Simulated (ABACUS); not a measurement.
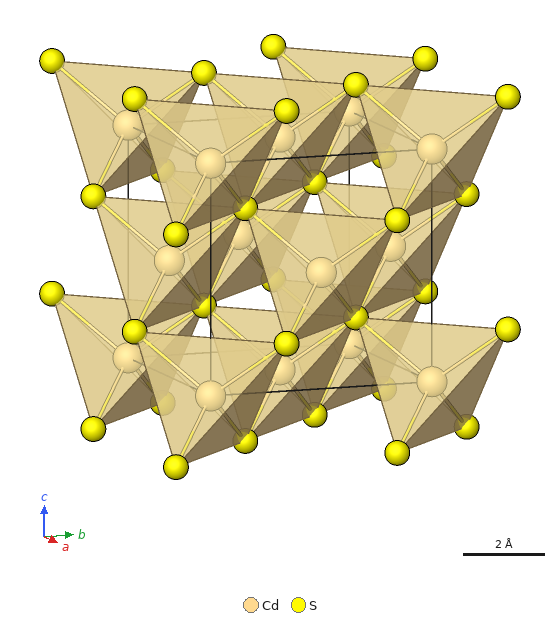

The starting structure (polyhedral view of the cell 4 times as large as that of the calculation, set on its symmetry axes, seen slightly off an axis; polyhedra are completed across the faces of the cell).

## Geometry relaxation of CdS (part 1 of 2)

- system: CdS (2 atoms in the cell)
- method: Kohn-Sham DFT of a periodic cell, LDA-PW92, GBRV ultrasoft 1.5 LDA, no spin polarisation (ABACUS 3.10.1)

The structure derives from an entry of the Crystallography Open Database.

**Output**
```
ABACUS v3.10.1

               Atomic-orbital Based Ab-initio Computation at UStc

 ------------------------------------------------------------------------------------

 READING GENERAL INFORMATION
                           global_out_dir = OUT.CdS/
                           global_in_card = INPUT
                               pseudo_dir = ./
                              orbital_dir =
                                    DSIZE = 4
                                    GSIZE = 1

 READING UNITCELL INFORMATION
                                    ntype = 2
                  lattice constant (Bohr) = 1.88973
              lattice constant (Angstrom) = 1

 READING ATOM TYPE 1
                               atom label = Cd
                      L=0, number of zeta = 1
                      L=1, number of zeta = 1
                      L=2, number of zeta = 1
             number of atom for this type = 1

 READING ATOM TYPE 2
                               atom label = S
                      L=0, number of zeta = 1
                      L=1, number of zeta = 1
                      L=2, number of zeta = 1
             number of atom for this type = 1

                        TOTAL ATOM NUMBER = 2
DIRECT COORDINATES
    atom                   x                   y                   z     mag                  vx                  vy                  vz
taud_Cd1            0.0000000000        0.0000000000        0.0000000000  0.0000        0.0000000000        0.0000000000        0.0000000000
taud_S1            0.7500000000        0.7500000000        0.7500000000  0.0000        0.0000000000        0.0000000000        0.0000000000

                          Volume (Bohr^3) = 334.821
                             Volume (A^3) = 49.6153

 Lattice vectors: (Cartesian coordinate: in unit of a_0)
                   +0             +2.9165             +2.9165
              +2.9165                  +0             +2.9165
              +2.9165             +2.9165                  +0
 Reciprocal vectors: (Cartesian coordinate: in unit of 2 pi/a_0)
            -0.171438           +0.171438           +0.171438
            +0.171438           -0.171438           +0.171438
            +0.171438           +0.171438           -0.171438
 The esolver type has been set to : ksdft_pw

                PAO radial cut off (Bohr) = 10

 Read in pseudopotential file is cd_lda_v1.uspp.F.UPF
                     pseudopotential type = US
          exchange-correlation functional = PZ
                 nonlocal core correction = 1
                        valence electrons = 12
                                     lmax = 2
                           number of zeta = 3
                     number of projectors = 6
                           L of projector = 0
                           L of projector = 0
                           L of projector = 1
                           L of projector = 1
                           L of projector = 2
                           L of projector = 2
 XC functional updated to : LDA_X+LDA_C_PW
          exchange-correlation functional = LDA_X+LDA_C_PW
                PAO radial cut off (Bohr) = 10

 Read in pseudopotential file is s_lda_v1.4.uspp.F.UPF
                     pseudopotential type = US
          exchange-correlation functional = PZ
                 nonlocal core correction = 1
                        valence electrons = 6
                                     lmax = 2
                           number of zeta = 2
                     number of projectors = 6
                           L of projector = 0
                           L of projector = 0
                           L of projector = 1
                           L of projector = 1
                           L of projector = 2
                           L of projector = 2
 XC functional updated to : LDA_X+LDA_C_PW
          exchange-correlation functional = LDA_X+LDA_C_PW
     initial pseudo atomic orbital number = 13

 SETUP THE ELECTRONS NUMBER
            electron number of element Cd = 12
      total electron number of element Cd = 12
             electron number of element S = 6
       total electron number of element S = 6
            AUTOSET number of electrons:  = 18
                           occupied bands = 9
                                   NBANDS = 13
                                   NLOCAL = 18

 SETUP THE PLANE WAVE BASIS
 energy cutoff for charge/potential (unit:Ry) = 160
            fft grid for charge/potential = [ 32, 32, 32 ]
                        fft grid division = [ 1, 1, 1 ]
        big fft grid for charge/potential = [ 45, 45, 45 ]
                                     nbxx = 91125
                                     nrxx = 32768

 SETUP PLANE WAVES FOR CHARGE/POTENTIAL
                    number of plane waves = 11575
                         number of sticks = 673

 PARALLEL PW FOR CHARGE/POTENTIAL
     PROC   COLUMNS(POT)             PW
        1            673          11575
 --------------- sum -------------------
        1            673          11575
                            number of |g| = 167
                                  max |g| = 14.4604
                                  min |g| = 0

 energy cutoff for dense charge/potential (unit:Ry) = 320
      fft grid for dense charge/potential = [ 45, 45, 45 ]
                                     nrxx = 91125

 SETUP PLANE WAVES FOR dense CHARGE/POTENTIAL
                    number of plane waves = 32455
                         number of sticks = 1345

 PARALLEL PW FOR dense CHARGE/POTENTIAL
     PROC   COLUMNS(POT)             PW
        1           1345          32455
 --------------- sum -------------------
        1           1345          32455
                            number of |g| = 331
                                  max |g| = 28.9209
                                  min |g| = 0

----------- Double Check Mixing Parameters Begin ------------
mixing_type: broyden
mixing_beta: 0.7
mixing_gg0: 1
mixing_gg0_min: 0.1
mixing_ndim: 8
----------- Double Check Mixing Parameters End ------------

 LATTICE VECTORS: (CARTESIAN COORDINATE: IN UNIT OF A0)
                   +0             +2.9165             +2.9165
              +2.9165                  +0             +2.9165
              +2.9165             +2.9165                  +0
                       right hand lattice = 1
                                   NORM_A = 4.12455
                                   NORM_B = 4.12455
                                   NORM_C = 4.12455
                           ALPHA (DEGREE) = 60
                           BETA  (DEGREE) = 60
                           GAMMA (DEGREE) = 60

 The lattice vectors have been changed (STRU_SIMPLE.cif)

(for optimal symmetric configuration:)
                             BRAVAIS TYPE = 3
                     BRAVAIS LATTICE NAME = 03. Cubic F (face-centered)
                                    ibrav = 3
                                    IBRAV = 3
                                  BRAVAIS = FACE CENTERED CUBIC
                       LATTICE CONSTANT A = 5.833
Original cell was already a primitive cell.
                        ROTATION MATRICES = 48
              PURE POINT GROUP OPERATIONS = 24
                   SPACE GROUP OPERATIONS = 24
                                       C2 = 3
                                       C3 = 8
                                       C4 = 0
                                       C6 = 0
                                       S1 = 6
                                       S3 = 0
                                       S4 = 6
                                       S6 = 0
                              POINT GROUP = T_d
                                       C2 = 3
                                       C3 = 8
                                       C4 = 0
                                       C6 = 0
                                       S1 = 6
                                       S3 = 0
                                       S4 = 6
                                       S6 = 0
               POINT GROUP IN SPACE GROUP = T_d

 SETUP K-POINTS
                                    nspin = 1
                   Input type of k points = Monkhorst-Pack(Gamma)
                                   nkstot = 216
                       right hand lattice = 1
(for reciprocal lattice: )
                             BRAVAIS TYPE = 2
                     BRAVAIS LATTICE NAME = 02. Cubic I (body-centered)
                                    ibrav = 2
                       right hand lattice = 1
(for k-lattice: )
                             BRAVAIS TYPE = 2
                     BRAVAIS LATTICE NAME = 02. Cubic I (body-centered)
                                    ibrav = 2
                       right hand lattice = 1
                        ROTATION MATRICES = 48
                               nkstot_ibz = 16
K-POINTS REDUCTION ACCORDING TO SYMMETRY
     IBZ    DIRECT_X    DIRECT_Y    DIRECT_Z  WEIGHT  ibz2bz
       1  0.00000000  0.00000000  0.00000000  0.0046       0
       2  0.16666667  0.16666667  0.16666667  0.0370       1
       3  0.33333333  0.33333333  0.33333333  0.0370       2
       4  0.50000000  0.50000000  0.50000000  0.0185       3
       5  0.16666667  0.16666667  0.00000000  0.0278       7
       6  0.33333333  0.33333333  0.16666667  0.1111       8
       7  0.50000000  0.50000000  0.33333333  0.1111       9
       8  0.50000000  0.33333333  0.33333333  0.1111      10
       9  0.33333333  0.16666667  0.16666667  0.0556      11
      10  0.33333333  0.33333333  0.00000000  0.0278      14
      11  0.50000000  0.50000000  0.16666667  0.1111      15
      12 -0.33333333  0.33333333  0.33333333  0.0556      16
      13  0.50000000  0.50000000  0.00000000  0.0139      21
      14  0.50000000  0.33333333  0.16666667  0.1111      51
      15  0.50000000  0.33333333 -0.33333333  0.1111      52
      16  0.50000000  0.33333333 -0.16666667  0.0556      58

                               nkstot now = 16
[... K-POINTS DIRECT COORDINATES: 16 rows ...]

           k-point number in this process = 4
       minimum distributed K point number = 4
[... stars of the k points ...]

[... K-POINTS CARTESIAN COORDINATES: 4 rows ...]

[... K-POINTS DIRECT COORDINATES: 4 rows ...]

 SETUP PLANE WAVES FOR WAVE FUNCTIONS
     energy cutoff for wavefunc (unit:Ry) = 40
              fft grid for wave functions = [ 32, 32, 32 ]
                    number of plane waves = 1807
                         number of sticks = 199

 PARALLEL PW FOR WAVE FUNCTIONS
     PROC   COLUMNS(POT)             PW
        1            199           1807
 --------------- sum -------------------
        1            199           1807

 SETUP NONLOCAL PSEUDOPOTENTIALS IN PLANE WAVE BASIS
 Cd non-local projectors:
 projector 1 L=0
 projector 2 L=0
 projector 3 L=1
 projector 4 L=1
 projector 5 L=2
 projector 6 L=2
 S non-local projectors:
 projector 1 L=0
 projector 2 L=0
 projector 3 L=1
 projector 4 L=1
 projector 5 L=2
 projector 6 L=2
      TOTAL NUMBER OF NONLOCAL PROJECTORS = 36

 Init Non-Local PseudoPotential table :
 Init Non-Local-Pseudopotential done.

                                     npwx = 1459

 Make real space PAO into reciprocal space.
       max mesh points in Pseudopotential = 767
     dq(describe PAO in reciprocal space) = 0.01
                                    max q = 1272

 number of pseudo atomic orbitals for Cd is 3
WARNING: norm of atomic wavefunction # 2 of atomic type Cd is 0.999992, renormalized
WARNING: norm of atomic wavefunction # 3 of atomic type Cd is 0.999281, renormalized

 number of pseudo atomic orbitals for S is 2
WARNING: norm of atomic wavefunction # 2 of atomic type S is 0.999996, renormalized

 -------------------------------------------
 STEP OF RELAXATION : 1
 -------------------------------------------
                                 init_chg = atomic

 PW ALGORITHM --------------- ION=   1  ELEC=   1--------------------------------

 Notice: Threshold on eigenvalues was too large.
 hsover_error=0.18 > DRHO=0.106
 Origin diag ethr = 0.01
 New diag ethr = 0.000588886

 Density error is 0.103144281419
                          Error Threshold = 0.00058888612919
----------------------------------------------------------
     Energy           Rydberg                 eV
----------------------------------------------------------
 E_KohnSham     -138.6766984392      -1886.7932786011
 E_Harris       -140.5687910507      -1912.5365192603
 E_Fermi        0.4211842719         5.7305060057
----------------------------------------------------------

 PW ALGORITHM --------------- ION=   1  ELEC=   2--------------------------------

 Density error is 0.0250061458474
                          Error Threshold = 0.000573023785659
----------------------------------------------------------
     Energy           Rydberg                 eV
----------------------------------------------------------
 E_KohnSham     -138.7081409748      -1887.2210762443
 E_Harris       -137.9862080546      -1877.3986749564
 E_Fermi        0.4340861702         5.9060453384
----------------------------------------------------------

 PW ALGORITHM --------------- ION=   1  ELEC=   3--------------------------------

 Density error is 0.0004423748025
                          Error Threshold = 0.000138923032485
----------------------------------------------------------
     Energy           Rydberg                 eV
----------------------------------------------------------
 E_KohnSham     -138.7134900322      -1887.2938539041
 E_Harris       -138.7646424160      -1887.9898177905
 E_Fermi        0.4262755219         5.7997760155
----------------------------------------------------------

 PW ALGORITHM --------------- ION=   1  ELEC=   4--------------------------------

 Density error is 1.7648419956e-06
                          Error Threshold = 2.45763779167e-06
----------------------------------------------------------
     Energy           Rydberg                 eV
----------------------------------------------------------
 E_KohnSham     -138.7135904326      -1887.2952199211
 E_Harris       -138.7118549267      -1887.2716071525
 E_Fermi        0.4260758556         5.7970594166
----------------------------------------------------------

 PW ALGORITHM --------------- ION=   1  ELEC=   5--------------------------------

 Density error is 1.72731714856e-07
                          Error Threshold = 9.80467775331e-09
----------------------------------------------------------
     Energy           Rydberg                 eV
----------------------------------------------------------
 E_KohnSham     -138.7135938294      -1887.2952661369
 E_Harris       -138.7142328340      -1887.3039602404
 E_Fermi        0.4261704760         5.7983467929
----------------------------------------------------------

 PW ALGORITHM --------------- ION=   1  ELEC=   6--------------------------------

 Density error is 6.2122676293e-09
                          Error Threshold = 9.59620638091e-10
----------------------------------------------------------
     Energy           Rydberg                 eV
----------------------------------------------------------
 E_KohnSham     -138.7135938457      -1887.2952663595
 E_KS(sigma->0) -138.7135937027      -1887.2952644143
 E_Harris       -138.7131881669      -1887.2897468157
 E_band         -1.0256557180        -13.9547619510
 E_one_elec     -38.4575317420       -523.2415627066
 E_Hartree      32.4978676568        442.1561729827
 E_xc           -47.4075291636       -645.0125247259
 E_Ewald        -85.3464003111       -1161.1973480193
 E_entropy(-TS) -0.0000002859        -0.0000038905
 E_descf        0.0000000000         0.0000000000
 E_exx          0.0000000000         0.0000000000
 E_Fermi        0.4261595049         5.7981975234
----------------------------------------------------------

 charge density convergence is achieved
 final etot is -1887.2952664 eV
 EFERMI = 5.7981975234 eV

 STATE ENERGY(eV) AND OCCUPATIONS    NSPIN == 1
[... levels at 4 further k points ...]

------------------------------------------------------------------------------------------
 TOTAL-FORCE (eV/Angstrom)
------------------------------------------------------------------------------------------
                       Cd1         0.0000000000         0.0000000000         0.0000000000
                        S1         0.0000000000         0.0000000000         0.0000000000
------------------------------------------------------------------------------------------

----------------------------------------------------------------
 TOTAL-STRESS (KBAR)
----------------------------------------------------------------
       -23.0821280399        -0.0000000000         0.0000000000
        -0.0000000000       -23.0821280399        -0.0000000000
        -0.0000000000         0.0000000000       -23.0821280399
----------------------------------------------------------------
 TOTAL-PRESSURE: -23.082128 KBAR
```

The command was `OMP_NUM_THREADS=1 mpirun -np 4 abacus > log`.
